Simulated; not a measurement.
Rb: several calculations on one system

**1. A change**

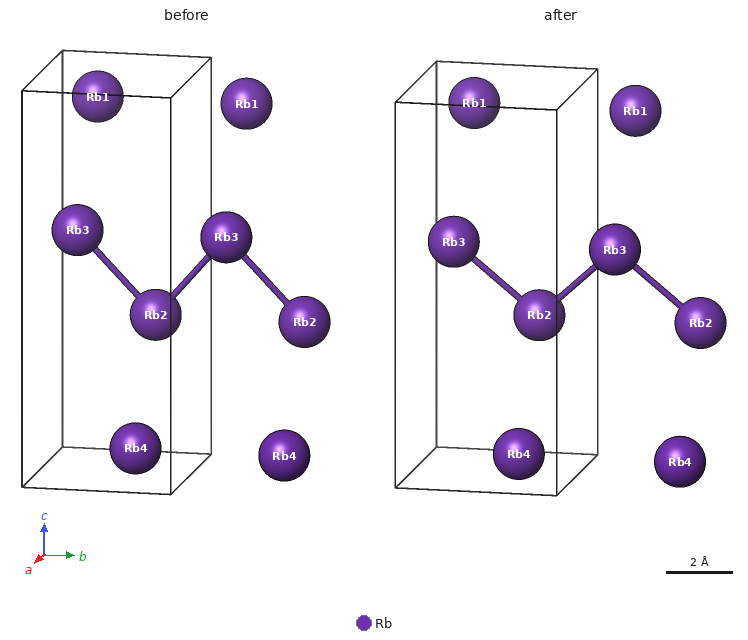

Left: a symmetric starting cell of Rb. Right: the same structure after one change, at the same scale. Style: ball-and-stick. Shown: the cell of the calculation, repeated 1 × 2 × 1 with one cell outlined, slightly off an axis.

Computed with DFT PBE, scalar-relativistic, plane waves, PAW. Settings: plane-wave cutoff 420 eV; k-point mesh 8 × 10 × 4; occupations gaussian; smearing width 0.1 eV; no spin polarisation.

Question: What distinguishes the right structure from the left one?

Answer: The cell is strained by +8.3 % along b, +1.4 % along a, −2.7 % along c (volume +6.9 %) and atoms are displaced by 0.15 Å relative to the cell: Rb2 0.15 Å along [−3 0 2]. No relaxation follows. The starting cell wasn't computed here and needn't be at equilibrium, so the pressure needn't be due to the change alone.

Question: And its effect?

Answer: Near-neighbour distances before and after: Rb–Rb 3.563 → 3.499 Å. The space group stays Pnma (No. 62). The pressure is 0.9 GPa (not all of it need come from the change, since the unchanged cell can be under pressure at this level too). The principal stresses (compression positive) are 1.8 GPa along b, 1.5 GPa along c, −0.5 GPa along a. The largest forces, 0.84 eV/Å, act on Rb1, Rb2, Rb3 and Rb4; on Rb3 it points along [1 0 1]. The forces point partly back along the displacements (cosine −0.59).

**2. A change**

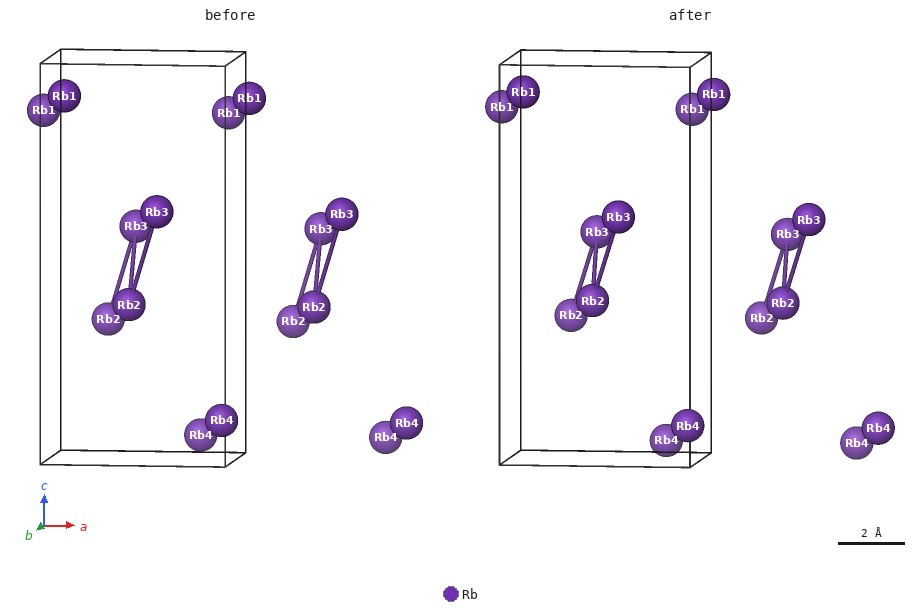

Left: a symmetric starting cell of Rb. Right: the same structure after one change, at the same scale. The picture is a ball-and-stick view of the cell of the calculation, repeated 2 × 2 × 1 with one cell outlined, seen from a free direction.

Method: DFT LDA, scalar-relativistic, plane waves, PAW. Set-up: plane-wave cutoff 420 eV; k-point mesh 8 × 10 × 4; occupations gaussian; smearing width 0.1 eV; no spin polarisation.

Q: Which change leads from the left to the right?

A: The cell is strained by +3.0 % along a, +2.7 % along b, −0.2 % along c (volume +5.5 %) and atoms are displaced by 0.15 Å relative to the cell: Rb2 0.15 Å along [1 0 2]. No relaxation follows. The starting cell wasn't computed here and needn't be at equilibrium, so the pressure needn't be due to the change alone.

Q: And its effect?

A: The pressure is 0.8 GPa (not all of it need come from the change, since the unchanged cell can be under pressure at this level too). The principal stresses (compression positive) are 1.8 GPa along b, 1.5 GPa along c, −0.9 GPa along a. The largest forces, 0.96 eV/Å, act on Rb1, Rb2, Rb3 and Rb4; on Rb2 it points along [−1 0 −2]. The forces point straight back along the displacements (cosine −1.00). Near-neighbour distances before and after: Rb–Rb 3.563 → 3.383 Å. The space group stays Pnma (No. 62).

**3. Distortion**

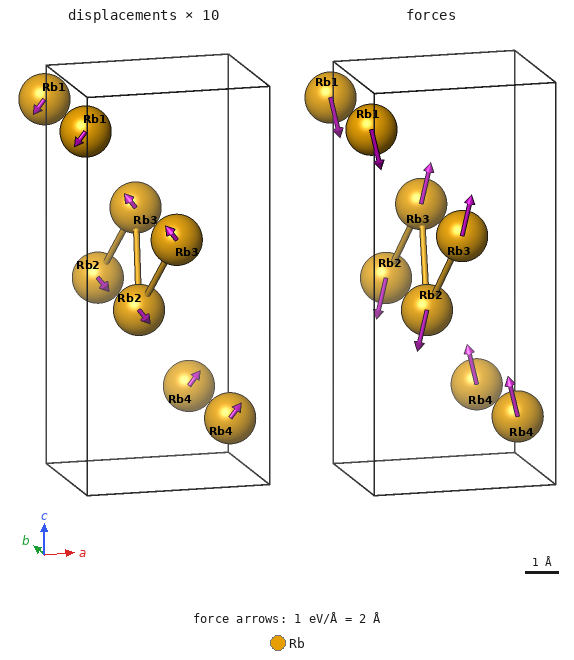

Left: a symmetric starting cell of Rb, with purple arrows for the displacements applied to it (without the part that the change of the cell carries along). Right: the displaced structure with the computed forces. Besides, the cell is strained by +1.0 % along c, −0.5 % along a, −0.6 % along b (volume −0.1 %). A ball-and-stick model of the cell of the calculation, repeated 1 × 2 × 1 with one cell outlined, seen slightly off an axis.

Method: DFT PBE, scalar-relativistic, plane waves, PAW. Settings: plane-wave cutoff 420 eV; k-point mesh 8 × 10 × 4; occupations gaussian; smearing width 0.1 eV; no spin polarisation.

How do the forces relate to the distortion?

Atoms are displaced by 0.06 Å relative to the cell: Rb2 0.06 Å along [2 0 −1]. No relaxation follows. The starting cell wasn't computed here and needn't be at equilibrium, so the pressure needn't be due to the change alone. The pressure is 1.1 GPa (not all of it need come from the change, since the unchanged cell can be under pressure at this level too). The principal stresses (compression positive) are 2.1 GPa along c, 1.7 GPa along b, −0.5 GPa along a. The largest forces, 0.66 eV/Å, act on Rb1, Rb2, Rb3 and Rb4; on Rb1 it points along [1 0 −2]. The forces point along the displacements, not back (cosine 0.62). Near-neighbour distances before and after: Rb–Rb 3.563 → 3.635 Å. The space group stays Pnma (No. 62).

**4. Distortion**

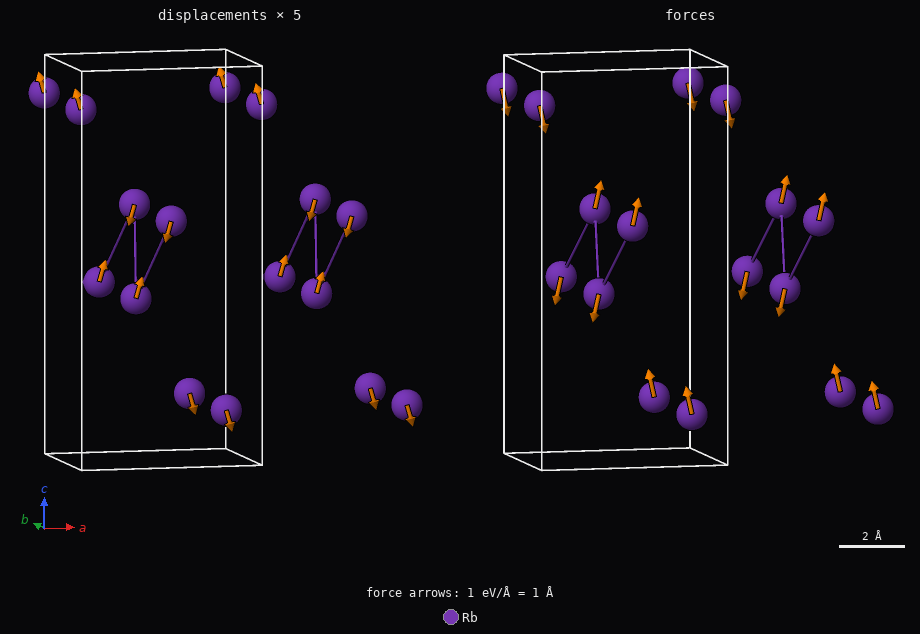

Left: a symmetric starting cell of Rb, with orange arrows for the displacements applied to it (without the part that the change of the cell carries along). Right: the displaced structure with the computed forces. Besides, the cell is strained by +3.0 % along a, +2.7 % along b, −0.2 % along c (volume +5.5 %). The picture is a ball-and-stick view of the cell of the calculation, repeated 2 × 2 × 1 with one cell outlined, seen slightly off an axis.

Computed with DFT LDA, scalar-relativistic, plane waves, PAW. Settings: plane-wave cutoff 420 eV; k-point mesh 8 × 10 × 4; occupations gaussian; smearing width 0.1 eV; no spin polarisation.

### Where do the forces point?

Atoms are displaced by 0.15 Å relative to the cell. No relaxation follows. The starting cell wasn't computed here and needn't be at equilibrium, so the pressure needn't be due to the change alone. Some distances before and after: Rb–Rb 3.563 → 3.383 Å. The space group stays Pnma (No. 62). The pressure is 0.8 GPa (not all of it need come from the change, since the unchanged cell can be under pressure at this level too). The principal stresses (compression positive) are 1.8 GPa along b, 1.5 GPa along c, −0.9 GPa along a. The largest forces, 0.96 eV/Å, act on 4 Rb atoms of the calculation's cell. The forces point straight back along the displacements (cosine −1.00).

Wall-clock times with 4 atoms in the input: PBE single point (2 runs), 31 s each; LDA single point, 33 s. They ran on one thread (processor not recorded). Launch command: `dft run input.yaml --threads 1 --pin off --max-ram 1331MiB --backend cpu --events-out ev --progress --plain --runs-dir out`. The times give a sense of scale, and aren't a controlled comparison. The program was a development build.
